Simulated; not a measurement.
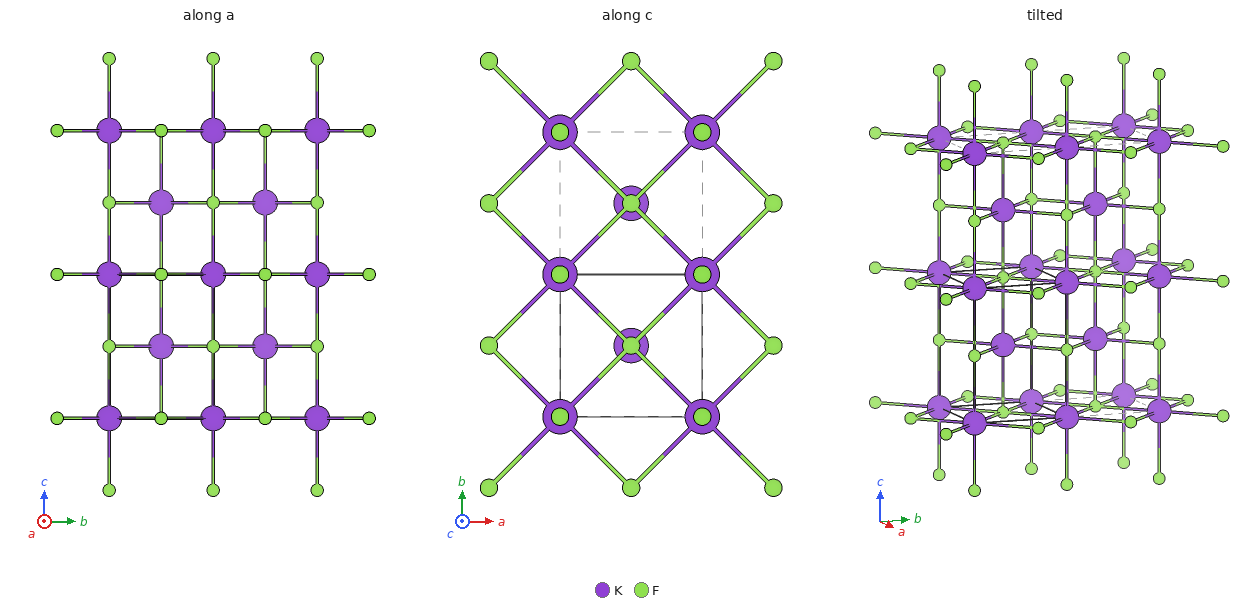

Shown here is a ball-and-stick view of the crystal, taken along the a axis, along the c axis and slightly off an axis. The drawing covers 1×2×2 cells, and the solid lines enclose one conventional unit cell. A few atoms beyond the faces are included. Cell: a = 3.890 Å, b = 3.890 Å, c = 5.382 Å, α = 90.00°, β = 90.00°, γ = 90.00°.

Formula: KF. The lattice is body-centred tetragonal and the space group I4/mmm (No. 139). Cell content 2 K, 2 F; Z = 2. K sits among six F in an octahedral arrangement at about 2.7 to 2.8 Å. Each F has six K in an octahedral arrangement at about 2.7 to 2.8 Å. The bonds build a three-dimensional framework.

Origin of the cell: a structure listed in the Materials Project. Later steps of the study changed the cell or its atoms. The program was used for an electronic-structure calculation on it.

Timing: the run behind this (4 atoms in its input, 3 SCF iterations) took 12 s on one thread (processor not recorded). The program was a development build.
